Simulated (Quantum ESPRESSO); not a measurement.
# Electronic-structure run, with input and output: TiO2 (part 2 of 2)

TiO2 (P4₂/mnm, 6 atoms in the cell); Kohn-Sham DFT of a periodic cell, LDA, GBRV 1.5 LDA, no spin polarisation (Quantum ESPRESSO 7.5); cutoff 612.26 eV, 6×6×9 k-mesh, fermi-dirac of 0.05 eV. The structure derives from a Materials Project entry.

Geometry of the input (Å; fractional positions):
```
4.5998  0.0000  0.0000
0.0000  4.5998  0.0000
0.0000  0.0000  2.9592
Ti 0.0000  0.0000  0.5000
Ti 0.5000  0.5000  0.0000
O  0.3043  0.3043  0.5000
O  0.1957  0.8043  0.0000
O  0.8043  0.1957  0.0000
O  0.6957  0.6957  0.5000
```

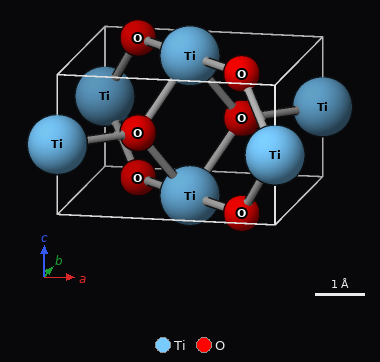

Figure 1. The input geometry (ball-and-stick view of the cell of the calculation, seen slightly off an axis). An atom can appear more than once, as a periodic image.

**Output, continued**
```
   -47.5369 -47.5214 -24.1694 -24.1685 -24.0222 -24.0212 -23.9753 -23.9435
    -9.0745  -7.9491  -7.2893  -7.2263   3.0729   3.4502   3.8845   4.9139
     4.9224   5.9641   6.0921   6.7435   7.7701   7.8428   8.0494   8.6316
    10.6694  10.9802  11.2686  11.2763  11.3223  13.1388  13.3757  15.2484
    15.2688

          k = 0.0000 0.1534 0.1590 (  2144 PWs)   bands (ev):

   -47.5314 -47.5169 -24.1567 -24.1550 -24.0326 -24.0252 -24.0150 -23.9950
    -8.9462  -7.8678  -7.3493  -7.2847   3.2419   3.5915   3.9875   4.7393
     4.8285   6.1553   6.2120   6.5269   7.2106   7.8169   7.8691   8.5547
    10.9390  11.1012  11.1198  11.3795  11.5127  13.0497  13.5333  14.9884
    15.0775

          k = 0.0000 0.1534 0.3179 (  2164 PWs)   bands (ev):

   -47.5173 -47.5054 -24.1752 -24.1502 -24.1179 -24.1135 -24.0102 -24.0083
    -8.6077  -7.6786  -7.4969  -7.4284   3.6725   3.9515   4.2248   4.5603
     4.8785   5.4876   6.0880   6.7503   6.7913   7.3817   7.4368   8.3329
    10.8571  11.3329  11.4684  11.6489  11.8395  12.7971  13.8690  14.5629
    14.8117

          k = 0.0000 0.1534 0.4769 (  2165 PWs)   bands (ev):

   -47.5007 -47.4929 -24.3223 -24.3082 -24.0753 -24.0737 -24.0055 -24.0042
    -8.1906  -7.6949  -7.5697  -7.4747   4.1307   4.2785   4.3071   4.5931
     5.0353   5.3174   5.4236   6.5916   6.7474   7.0522   7.1473   7.8354
    10.8702  11.5092  11.8447  11.8502  12.1987  12.5062  14.0614  14.2198
    14.8446

          k = 0.0000 0.1534 0.6358 (  2155 PWs)   bands (ev):

   -47.4886 -47.4859 -24.4166 -24.4120 -24.0396 -24.0385 -24.0091 -24.0081
    -7.9169  -7.8238  -7.5577  -7.4382   4.0712   4.1507   4.4976   4.6944
     5.2350   5.3840   5.9843   6.1974   6.2138   7.0411   7.1494   7.1888
    11.1709  11.5961  11.7345  11.9386  12.4148  12.4506  14.0277  14.0527
    15.0577

          k = 0.0000 0.3068 0.0000 (  2132 PWs)   bands (ev):

   -47.5336 -47.5247 -24.1447 -24.1422 -24.0507 -24.0481 -23.9685 -23.9502
    -8.7925  -8.0623  -7.4482  -7.3253   3.4649   3.6926   4.4875   4.9420
     4.9576   5.6294   5.8717   6.6955   6.8289   7.4467   7.8314   8.3257
    10.9634  11.2021  11.5272  11.6042  11.7229  12.7567  13.9963  15.0581
    15.0973

          k = 0.0000 0.3068 0.1590 (  2157 PWs)   bands (ev):

   -47.5283 -47.5199 -24.1347 -24.1298 -24.0557 -24.0498 -24.0156 -23.9978
    -8.6776  -7.9687  -7.5034  -7.3750   3.6197   3.8469   4.4000   4.7177
     5.0362   5.8323   6.0026   6.4408   6.5235   7.2472   7.8343   8.3178
    11.1393  11.3276  11.4782  11.5862  11.8513  12.6881  14.0523  14.7084
    14.9245

          k = 0.0000 0.3068 0.3179 (  2153 PWs)   bands (ev):

   -47.5148 -47.5079 -24.1793 -24.1627 -24.0964 -24.0872 -24.0290 -24.0234
    -8.3891  -7.7630  -7.6169  -7.4863   3.9727   4.2467   4.3043   4.4928
     5.3162   5.4747   5.4982   6.3606   6.4837   7.2299   7.6303   8.1530
    11.0098  11.5000  11.6692  11.6838  12.0955  12.5465  14.0285  14.1549
    14.8810

          k = 0.0000 0.3068 0.4769 (  2160 PWs)   bands (ev):

   -47.4990 -47.4945 -24.3255 -24.3171 -24.0592 -24.0547 -24.0190 -24.0149
    -8.1061  -7.8427  -7.5315  -7.4527   4.0681   4.2682   4.2851   4.6257
     4.9600   5.3203   5.7896   6.4734   6.5477   7.0286   7.3380   7.9433
    10.7233  11.3803  11.7554  11.9167  12.3707  12.5040  13.8035  13.9090
    15.2020

          k = 0.0000 0.3068 0.6358 (  2161 PWs)   bands (ev):

   -47.4880 -47.4865 -24.4211 -24.4184 -24.0325 -24.0297 -24.0127 -24.0101
    -8.0149  -7.9625  -7.4022  -7.3309   3.7513   3.8388   4.5338   4.7055
     5.2445   5.6272   5.9040   6.3636   6.8301   6.8437   7.1694   7.5582
    10.7272  11.0258  11.8144  11.9223  12.5390  12.5583  13.7513  13.8396
    15.5362

          k = 0.0000-0.4602 0.0000 (  2150 PWs)   bands (ev):

   -47.5291 -47.5291 -24.1217 -24.1217 -24.0723 -24.0723 -23.9593 -23.9593
    -8.4030  -8.4030  -7.4329  -7.4329   3.7569   3.7569   4.9655   4.9655
     5.4242   5.4242   5.6435   5.6435   7.0659   7.0659   7.9786   7.9786
    11.1827  11.1827  11.7000  11.7000  12.2514  12.2514  14.8418  14.8418
    14.9807

          k = 0.0000-0.4602 0.1590 (  2146 PWs)   bands (ev):

   -47.5241 -47.5241 -24.1103 -24.1103 -24.0760 -24.0760 -24.0063 -24.0063
    -8.3035  -8.3035  -7.4775  -7.4775   3.9131   3.9131   4.7074   4.7074
     5.4398   5.4398   5.9417   5.9417   6.6513   6.6513   8.0508   8.0508
    11.3017  11.3017  11.7269  11.7269  12.2347  12.2347  14.5085  14.5085
    15.0827

          k = 0.0000-0.4602 0.3179 (  2162 PWs)   bands (ev):

   -47.5113 -47.5113 -24.1743 -24.1743 -24.0748 -24.0748 -24.0406 -24.0406
    -8.0802  -8.0802  -7.5582  -7.5582   4.2498   4.2498   4.5156   4.5156
     5.1740   5.1740   5.9511   5.9511   6.6595   6.6595   7.9293   7.9293
    11.2883  11.2883  11.8231  11.8231  12.3048  12.3048  13.9897  13.9897
    15.2974

          k = 0.0000-0.4602 0.4769 (  2166 PWs)   bands (ev):

   -47.4968 -47.4968 -24.3243 -24.3243 -24.0396 -24.0396 -24.0317 -24.0317
    -7.9851  -7.9851  -7.4822  -7.4822   4.1054   4.1054   4.4616   4.4616
     5.2224   5.2224   5.9948   5.9948   6.8773   6.8773   7.6997   7.6997
    10.9322  10.9322  11.9178  11.9178  12.4647  12.4647  13.7235  13.7235
    15.5927

          k = 0.0000-0.4602 0.6358 (  2160 PWs)   bands (ev):

   -47.4872 -47.4872 -24.4224 -24.4224 -24.0262 -24.0262 -24.0137 -24.0137
    -8.0320  -8.0320  -7.3166  -7.3166   3.6542   3.6542   4.6622   4.6622
     5.4320   5.4320   6.2024   6.2024   6.7536   6.7536   7.6630   7.6630
    10.6029  10.6029  11.8835  11.8835  12.5892  12.5892  13.7064  13.7064
    15.8274

          k = 0.1534 0.1534 0.0000 (  2131 PWs)   bands (ev):

   -47.5358 -47.5224 -24.1820 -24.1407 -24.0515 -24.0088 -23.9731 -23.9456
    -8.9885  -7.9699  -7.3858  -7.2242   3.0780   3.6596   4.0470   4.8840
     4.9605   5.7425   6.1899   6.7695   7.4282   7.7463   7.9186   8.5529
    10.5907  11.1464  11.1696  11.4621  11.5676  13.0420  13.5226  15.0779
    15.3409

          k = 0.1534 0.1534 0.1590 (  2145 PWs)   bands (ev):

   -47.5304 -47.5178 -24.1679 -24.1296 -24.0548 -24.0245 -24.0064 -23.9980
    -8.8639  -7.8828  -7.4415  -7.2847   3.2353   3.8086   4.0957   4.7821
     4.8325   5.9091   6.4022   6.4261   6.9978   7.7348   7.8181   8.4154
    10.8289  11.0913  11.2865  11.5824  11.6336  12.9498  13.6698  14.7819
    15.1566

          k = 0.1534 0.1534 0.3179 (  2151 PWs)   bands (ev):

   -47.5165 -47.5062 -24.1753 -24.1521 -24.1306 -24.0897 -24.0276 -24.0013
    -8.5387  -7.6725  -7.5764  -7.4377   3.6407   4.1580   4.1615   4.6515
     5.0074   5.3512   6.0713   6.4697   6.8343   7.3153   7.5455   8.2699
    10.8649  11.2337  11.5604  11.8092  11.8864  12.7125  13.9017  14.4223
    14.8590

          k = 0.1534 0.1534 0.4769 (  2165 PWs)   bands (ev):

   -47.5002 -47.4934 -24.3236 -24.3097 -24.0835 -24.0553 -24.0180 -23.9998
    -8.1594  -7.7077  -7.6111  -7.4519   4.1111   4.2779   4.2795   4.4272
     5.1207   5.4192   5.5441   6.5075   6.6138   7.1389   7.2143   7.9225
    10.7914  11.5357  11.8135  11.9660  12.0165  12.5684  13.7972  14.4804
    14.7401

          k = 0.1534 0.1534 0.6358 (  2174 PWs)   bands (ev):

   -47.4884 -47.4861 -24.4194 -24.4118 -24.0436 -24.0304 -24.0116 -24.0078
    -7.9999  -7.7238  -7.6507  -7.3527   3.8523   4.3884   4.4685   4.4882
     4.8225   5.8802   6.0200   6.2730   6.3250   6.9724   7.2474   7.2891
    10.9772  11.6440  11.7601  11.9132  12.1009  12.6663  13.7041  14.4876
    14.7709

          k = 0.1534 0.3068 0.0000 (  2139 PWs)   bands (ev):

   -47.5330 -47.5252 -24.1747 -24.1222 -24.0719 -24.0179 -23.9673 -23.9514
    -8.7503  -8.1142  -7.4649  -7.2968   3.2489   3.8151   4.5736   4.8890
     4.9661   5.6350   6.0407   6.8321   6.8932   7.4808   7.6187   8.2259
    10.7645  11.2180  11.3036  11.7051  11.8738  12.7489  14.0264  14.9788
    15.2556

          k = 0.1534 0.3068 0.1590 (  2146 PWs)   bands (ev):

   -47.5277 -47.5204 -24.1613 -24.1105 -24.0763 -24.0245 -24.0121 -23.9996
    -8.6360  -8.0197  -7.5147  -7.3520   3.3982   3.9752   4.3758   4.7177
     5.0812   5.8896   6.1179   6.3630   6.8363   7.2841   7.6794   8.1390
    10.9702  11.2755  11.3554  11.7554  11.8999  12.6640  14.1010  14.6521
    15.0636

          k = 0.1534 0.3068 0.3179 (  2156 PWs)   bands (ev):

   -47.5143 -47.5084 -24.1757 -24.1621 -24.1200 -24.0740 -24.0407 -24.0065
    -8.3480  -7.8110  -7.6089  -7.4849   3.7729   4.1732   4.3262   4.5380
     5.2211   5.5202   5.8461   6.3238   6.7188   7.1985   7.5480   8.0479
    11.0382  11.3510  11.5380  11.8806  12.0664  12.4875  13.9409  14.3927
    14.8813

          k = 0.1534 0.3068 0.4769 (  2160 PWs)   bands (ev):

   -47.4987 -47.4948 -24.3245 -24.3148 -24.0778 -24.0392 -24.0320 -24.0031
    -8.0735  -7.8143  -7.5827  -7.4600   4.0230   4.1332   4.2383   4.6171
     4.8745   5.5280   5.9169   6.3637   6.6455   7.0322   7.4308   7.9806
    10.7591  11.4568  11.6780  11.9224  12.1855  12.5136  13.6819  14.2615
    15.0657

          k = 0.1534 0.3068 0.6358 (  2168 PWs)   bands (ev):

   -47.4879 -47.4866 -24.4216 -24.4149 -24.0407 -24.0258 -24.0142 -24.0085
    -8.0387  -7.8665  -7.4964  -7.3066   3.6647   3.9625   4.5021   4.6940
     4.8099   5.8083   6.0291   6.2253   6.7137   7.1648   7.2984   7.6773
    10.6941  11.1939  11.8206  11.9068  12.2126  12.6507  13.6461  14.1885
    15.2315

          k = 0.1534-0.4602 0.0000 (  2152 PWs)   bands (ev):

   -47.5291 -47.5291 -24.1492 -24.1492 -24.0450 -24.0450 -23.9593 -23.9593
    -8.4213  -8.4213  -7.4061  -7.4061   3.5757   3.5757   4.9286   4.9286
     5.3133   5.3133   6.1623   6.1623   7.1521   7.1521   7.7878   7.7878
    11.0589  11.0589  11.5685  11.5685  12.3320  12.3320  14.7551  14.7551
    15.0759

          k = 0.1534-0.4602 0.1590 (  2144 PWs)   bands (ev):

   -47.5241 -47.5241 -24.1378 -24.1378 -24.0493 -24.0493 -24.0058 -24.0058
    -8.3196  -8.3196  -7.4538  -7.4538   3.7271   3.7271   4.6074   4.6074
     5.5660   5.5660   6.3061   6.3061   6.7218   6.7218   7.8476   7.8476
    11.2125  11.2125  11.6018  11.6018  12.2768  12.2768  14.5829  14.5829
    15.0578

          k = 0.1534-0.4602 0.3179 (  2158 PWs)   bands (ev):

   -47.5113 -47.5113 -24.1718 -24.1718 -24.0952 -24.0952 -24.0231 -24.0231
    -8.0822  -8.0822  -7.5510  -7.5510   4.0899   4.0899   4.3113   4.3113
     5.4527   5.4527   6.1784   6.1784   6.7339   6.7339   7.7780   7.7780
    11.3117  11.3117  11.6975  11.6975  12.2448  12.2448  14.1578  14.1578
    15.2205

          k = 0.1534-0.4602 0.4769 (  2166 PWs)   bands (ev):

   -47.4968 -47.4968 -24.3212 -24.3212 -24.0603 -24.0603 -24.0146 -24.0146
    -7.9512  -7.9512  -7.5142  -7.5142   4.0163   4.0163   4.4011   4.4011
     5.2050   5.2050   6.2132   6.2132   6.8546   6.8546   7.7413   7.7413
    11.0216  11.0216  11.8392  11.8392  12.3544  12.3544  13.8940  13.8940
    15.4722

          k = 0.1534-0.4602 0.6358 (  2162 PWs)   bands (ev):

   -47.4872 -47.4872 -24.4195 -24.4195 -24.0325 -24.0325 -24.0110 -24.0110
    -7.9904  -7.9904  -7.3588  -7.3588   3.6799   3.6799   4.5873   4.5873
     5.3090   5.3090   6.1406   6.1406   6.9681   6.9681   7.7492   7.7492
    10.7232  10.7232  11.8764  11.8764  12.4644  12.4644  13.8366  13.8366
    15.6723

          k = 0.3068 0.3068 0.0000 (  2151 PWs)   bands (ev):

   -47.5313 -47.5268 -24.1889 -24.1520 -24.0428 -24.0046 -23.9639 -23.9547
    -8.6310  -8.2629  -7.4331  -7.2955   3.1288   3.5976   4.8474   4.9184
     4.9525   5.8410   6.3505   6.8903   7.0842   7.2018   7.4792   8.0226
    10.5752  11.0610  11.1811  11.5728  12.1843  12.6685  14.2263  15.0740
    15.0744

          k = 0.3068 0.3068 0.1590 (  2145 PWs)   bands (ev):

   -47.5262 -47.5220 -24.1744 -24.1404 -24.0483 -24.0149 -24.0054 -24.0024
    -8.5192  -8.1645  -7.4813  -7.3531   3.2760   3.7494   4.4129   4.6241
     5.4032   6.1989   6.3985   6.5060   6.9039   7.3201   7.3303   7.8122
    10.7939  11.2354  11.2408  11.6211  12.1208  12.5594  14.3104  14.7287
    15.1556

          k = 0.3068 0.3068 0.3179 (  2154 PWs)   bands (ev):

   -47.5130 -47.5096 -24.1699 -24.1589 -24.1361 -24.0962 -24.0216 -23.9981
    -8.2368  -7.9322  -7.5795  -7.4992   3.6531   4.0953   4.1227   4.2829
     5.5669   5.8819   6.0926   6.5673   6.8246   7.1843   7.3235   7.7538
    11.1938  11.2032  11.5230  11.7676  12.0369  12.3181  14.1375  14.6399
    14.8543

          k = 0.3068 0.3068 0.4769 (  2155 PWs)   bands (ev):

   -47.4979 -47.4956 -24.3203 -24.3124 -24.0875 -24.0618 -24.0136 -23.9980
    -7.9839  -7.7656  -7.6655  -7.5104   3.9616   4.0033   4.0720   4.4208
     5.0500   5.5404   6.2702   6.3552   6.7253   7.1355   7.5261   7.9701
    10.9323  11.5668  11.7220  11.7400  11.9072  12.3596  13.8733  14.7217
    14.7296

          k = 0.3068 0.3068 0.6358 (  2153 PWs)   bands (ev):

   -47.4876 -47.4868 -24.4184 -24.4119 -24.0455 -24.0329 -24.0111 -24.0079
    -7.9961  -7.7740  -7.5850  -7.3484   3.6369   4.0504   4.2692   4.4452
     4.8950   5.6120   6.0272   6.1079   7.0258   7.3345   7.6167   7.9151
    10.7493  11.4109  11.7969  11.8412  11.9354  12.4892  13.8005  14.6866
    14.7601

          k = 0.3068-0.4602 0.0000 (  2156 PWs)   bands (ev):

   -47.5291 -47.5291 -24.1804 -24.1804 -24.0142 -24.0142 -23.9593 -23.9593
    -8.4555  -8.4555  -7.3548  -7.3548   3.2675   3.2675   4.8607   4.8607
     5.5489   5.5489   6.6277   6.6277   7.3262   7.3262   7.5345   7.5345
    10.7519  10.7519  11.3132  11.3132  12.4720  12.4720  14.6122  14.6122
    15.2512

          k = 0.3068-0.4602 0.1590 (  2156 PWs)   bands (ev):

   -47.5240 -47.5240 -24.1667 -24.1667 -24.0231 -24.0231 -24.0036 -24.0036
    -8.3498  -8.3498  -7.4083  -7.4083   3.4144   3.4144   4.5072   4.5072
     5.9194   5.9194   6.7809   6.7809   6.8936   6.8936   7.4625   7.4625
    10.9646  10.9646  11.3705  11.3705  12.3655  12.3655  14.6384  14.6384
    15.0968

          k = 0.3068-0.4602 0.3179 (  2152 PWs)   bands (ev):

   -47.5113 -47.5113 -24.1643 -24.1643 -24.1229 -24.1229 -24.0037 -24.0037
    -8.0861  -8.0861  -7.5365  -7.5365   3.7842   3.7842   4.1387   4.1387
     5.9009   5.9009   6.4920   6.4920   6.9745   6.9745   7.4050   7.4050
    11.3254  11.3254  11.4848  11.4848  12.1315  12.1315  14.4910  14.4910
    15.0374

          k = 0.3068-0.4602 0.4769 (  2156 PWs)   bands (ev):

   -47.4967 -47.4967 -24.3148 -24.3148 -24.0811 -24.0811 -24.0015 -24.0015
    -7.8605  -7.8605  -7.6010  -7.6010   3.9213   3.9213   4.1741   4.1741
     5.3302   5.3302   6.3928   6.3928   6.9887   6.9887   7.7625   7.7625
    11.2843  11.2843  11.6974  11.6974  12.0621  12.0621  14.2870  14.2870
    15.1557

          k = 0.3068-0.4602 0.6358 (  2146 PWs)   bands (ev):

   -47.4872 -47.4872 -24.4137 -24.4137 -24.0421 -24.0421 -24.0086 -24.0086
    -7.8834  -7.8834  -7.4672  -7.4672   3.7761   3.7761   4.3358   4.3358
     5.1989   5.1989   6.0677   6.0677   7.2654   7.2654   7.9269   7.9269
    11.0388  11.0388  11.8646  11.8646  12.1350  12.1350  14.2016  14.2016
    15.2594

          k =-0.4602-0.4602 0.0000 (  2132 PWs)   bands (ev):

   -47.5290 -47.5290 -24.1923 -24.1923 -24.0025 -24.0025 -23.9592 -23.9592
    -8.4717  -8.4717  -7.3301  -7.3301   3.1343   3.1343   4.8292   4.8292
     5.8246   5.8246   6.4957   6.4957   7.4153   7.4153   7.6405   7.6405
    10.5549  10.5549  11.1873  11.1873  12.5316  12.5316  14.5557  14.5557
    15.3328

          k =-0.4602-0.4602 0.1590 (  2156 PWs)   bands (ev):

   -47.5240 -47.5240 -24.1776 -24.1776 -24.0156 -24.0156 -24.0004 -24.0004
    -8.3640  -8.3640  -7.3863  -7.3863   3.2807   3.2807   4.4724   4.4724
     6.3195   6.3195   6.5830   6.5830   6.9893   6.9893   7.4710   7.4710
    10.7958  10.7958  11.2709  11.2709  12.4049  12.4049  14.6304  14.6304
    15.1528

          k =-0.4602-0.4602 0.3179 (  2148 PWs)   bands (ev):

   -47.5113 -47.5113 -24.1558 -24.1558 -24.1389 -24.1389 -23.9966 -23.9966
    -8.0881  -8.0881  -7.5292  -7.5292   3.6544   3.6544   4.0818   4.0818
     6.1276   6.1276   6.8229   6.8229   6.8429   6.8429   7.2536   7.2536
    11.2407  11.2407  11.4789  11.4789  12.0641  12.0641  14.7436  14.7436
    14.8502

          k =-0.4602-0.4602 0.4769 (  2168 PWs)   bands (ev):

   -47.4967 -47.4967 -24.3113 -24.3113 -24.0895 -24.0895 -23.9971 -23.9971
    -7.7674  -7.7674  -7.6921  -7.6921   3.9182   3.9182   4.0305   4.0305
     5.4067   5.4067   6.4074   6.4074   7.1390   7.1390   7.7361   7.7361
    11.6306  11.6306  11.6312  11.6312  11.7068  11.7068  14.7232  14.7232
    14.7490

          k =-0.4602-0.4602 0.6358 (  2148 PWs)   bands (ev):

   -47.4872 -47.4872 -24.4107 -24.4107 -24.0465 -24.0465 -24.0080 -24.0080
    -7.7986  -7.7986  -7.5527  -7.5527   3.9110   3.9110   4.1078   4.1078
     5.1842   5.1842   6.0370   6.0370   7.3821   7.3821   8.0188   8.0188
    11.3109  11.3109  11.8525  11.8525  11.8618  11.8618  14.6844  14.6844
    14.7520

     the Fermi energy is     9.6017 ev

!    total energy              =    -368.42381066 Ry
     estimated scf accuracy    <          5.1E-10 Ry
     smearing contrib. (-TS)   =      -0.00000000 Ry
     internal energy E=F+TS    =    -368.42381066 Ry

     The total energy is F=E-TS. E is the sum of the following terms:
     one-electron contribution =    -125.64141449 Ry
     hartree contribution      =      85.67649424 Ry
     xc contribution           =     -64.37126319 Ry
     ewald contribution        =    -264.08762723 Ry

     convergence has been achieved in  10 iterations

     negative rho (up, down):  1.431E-03 0.000E+00

     Forces acting on atoms (cartesian axes, Ry/au):

     atom    1 type  1   force =     0.00000000    0.00000000    0.00000000
     atom    2 type  1   force =     0.00000000    0.00000000    0.00000000
     atom    3 type  2   force =     0.00305984    0.00305984    0.00000000
     atom    4 type  2   force =    -0.00305984    0.00305984    0.00000000
     atom    5 type  2   force =     0.00305984   -0.00305984    0.00000000
     atom    6 type  2   force =    -0.00305984   -0.00305984    0.00000000

     Total force =     0.008655     Total SCF correction =     0.000011

     Computing stress (Cartesian axis) and pressure

     negative rho (up, down):  1.431E-03 0.000E+00
          total   stress  (Ry/bohr**3)                   (kbar)     P=      -83.06
  -0.00049908   0.00000000   0.00000000          -73.42        0.00        0.00
   0.00000000  -0.00049908   0.00000000            0.00      -73.42        0.00
   0.00000000   0.00000000  -0.00069565            0.00        0.00     -102.33

=------------------------------------------------------------------------------=
   JOB DONE.
=------------------------------------------------------------------------------=
```

**Key numbers**

- outcome: converged
- space group (tolerance 0.01 Å): P4₂/mnm (136)
- electrons treated: 48
- free energy: −5012.6613 eV
- Fermi energy: 9.602 eV
- gap on the k-point mesh: 1.78 eV
- gap on the band path: 1.78 eV
- pressure: −8.31 GPa
- largest force (length of the vector): 0.111 eV/Å
- hardware: 2 threads of Intel Xeon (Sapphire Rapids), 16 GiB of memory available, shared host
- wall time: 48 s (CPU time 96 s)
- peak memory: 0.34 GiB

**Notes**

Notes on the run: negative rho. The cell is under a tension of 8.3 GPa at this level, so it is not at its volume of zero pressure.
